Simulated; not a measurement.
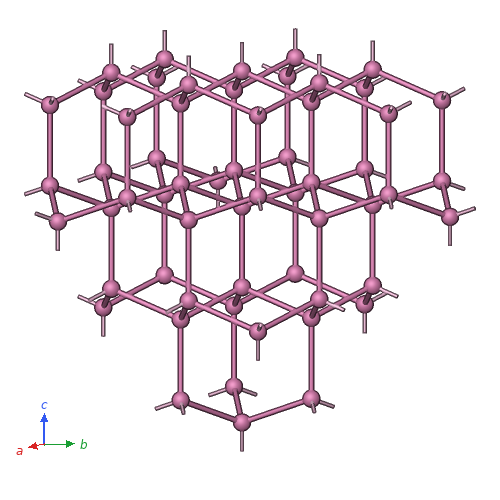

The picture shows a finite piece of the underlying net of a crystal structure, nodes on the atoms' positions. Nodes are coloured by topological kind. Edges to nodes outside the piece are drawn as stubs.

Q: Describe the net.

A: A uninodal 4-connected, three-periodic net. It is the lon net, known from lonsdaleite, wurtzite and tridymite.

Q: Give point symbol and coordination sequence.

A: 6^6, sequence 4, 12, 25, 44, 67, 96.

Where the net comes from. BN (space group P6_3mc, No. 186): the geometry relaxed at fixed volume with the program, DFT PBE, scalar-relativistic, plane waves, PAW. Bonds are taken as B–N below 1.7 Å. Simplification: prune 0- and 1-connected atoms, fold 2-connected ones into links. B and N are 4-connected nodes.

Time and hardware: the PBE fixed-volume relaxation behind this (4 atoms in its input) took 7.4 s of wall time on one thread of Arm Neoverse V2. The host was shared, so the time is rough. The program was a development build.
